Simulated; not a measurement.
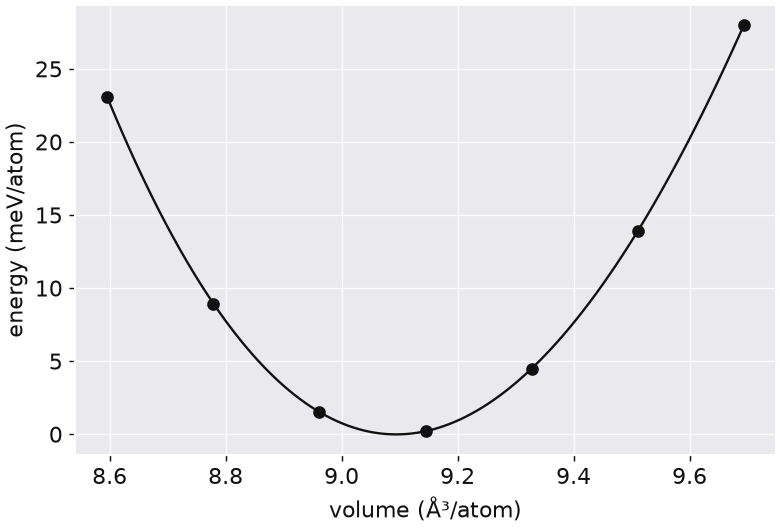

Plotted: energy against volume for BN, space group R3m (No. 160).

Cell as given: a = 3.669 Å, b = 3.669 Å, c = 3.669 Å, α = 39.87°, β = 39.87°, γ = 39.87°; 2 atoms.

Calculation: plane-wave DFT, no spin polarisation; energies at scaled volumes of the given cell, shape and fractions fixed, counted from the fit's minimum, third-order Birch-Murnaghan fit. Level: HSE06.

| setting | value |
| --- | --- |
| k mesh | 8×8×8 |
| occupations | Fermi–Dirac |
| smearing width | 0.05 eV |
| potentials | built-in PAW |
| wave cutoff | 420 eV |
| density cutoff | 1680 eV |

Give the values behind the plot as a table.

```
volume (Å³/atom)  energy (meV/atom)
          8.5960              23.07
          8.7789               8.95
          8.9618               1.54
          9.1447               0.22
          9.3276               4.48
          9.5104              13.93
          9.6933              27.99
```

Limits of the calculation: shape and atomic fractions are frozen while scaling, which makes layered, chain and framework solids too stiff.

Time and hardware: the HSE06 equation of state behind this (2 atoms in its input) needed 4.9 min of wall time on 2 threads of AMD EPYC 7R13 (Zen 3). The host was shared, so the time is rough. The program was a development build.
